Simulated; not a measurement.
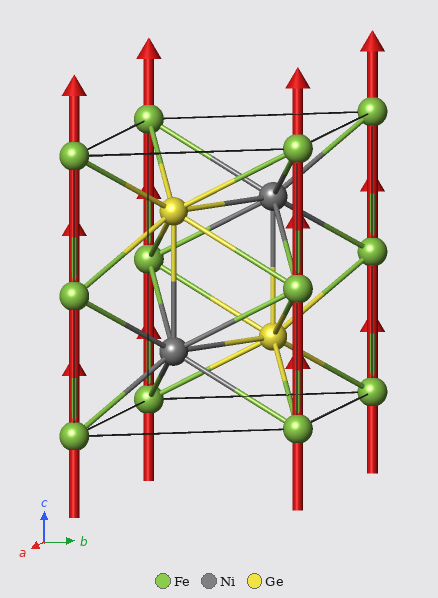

A ball-and-stick picture of a crystal structure, seen slightly off an axis. Atoms at the boundary of the simulation cell (the box) are drawn once for each face, edge or corner they touch. Arrows are the site magnetic moments above 0.25 μB; longer means larger, and red and blue are up and down (without spin-orbit coupling the axis itself is arbitrary).

This is the state reached for FeNiGe. Level of theory and settings: DFT PBE, scalar-relativistic, plane waves, PAW, plane waves to 420 eV, a 12×12×8 k-point mesh, Gaussian smearing of 0.1 eV, collinear spins.

Question: What is the magnetic arrangement?

Answer: Ferromagnetic (within this cell). Site moments: 2 Fe +2.4 μB. The net spin moment of the whole cell is 4.8 μB.

The model was built from a structure listed in the Materials Project. What is shown is the relaxed result from the program, DFT PBE, scalar-relativistic, plane waves, PAW.

The PBE cell relaxation behind this (6 atoms in its input) needed 6.2 min on one thread of Arm Neoverse V1, with a peak memory of 0.88 GiB. The host was shared, so the time is rough. The program was a development build.
